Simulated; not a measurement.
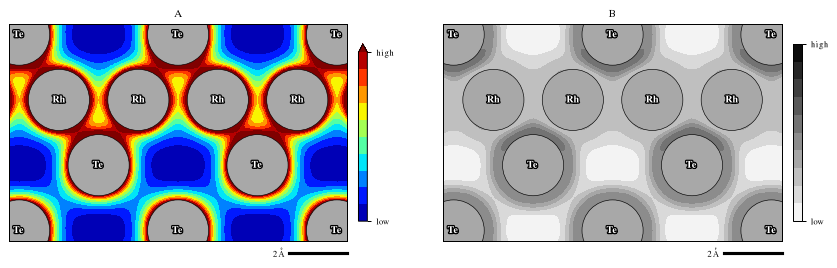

TeRh: 2 fields on the (110) plane of the conventional cell, with unlabelled colour scales. Grey discs cover the atomic cores.

Space group P6₃/mmc; computed pressure about 15 GPa in this cell; computed without spin polarisation.

Computed with DFT, PBEsol, PAW with the program's default frozen-core files, scalar-relativistic; relaxation of cell and atoms.

### Match the panels to the quantities (electron localisation function and valence pseudo-density).

Panel A: valence pseudo-density. Panel B: electron localisation function. From the grid: Te–Rh (2.63 Å): ρ at the midpoint is about 0.47 e/Å³; the ELF is about 0.45 at the midpoint.

Run time: the PBEsol relaxation behind this (4 atoms in its input) took 35 s of wall time on one thread of Intel Xeon 6975P-C (Granite Rapids), with a peak memory of 0.57 GiB. The host was shared, and the program was a development build.
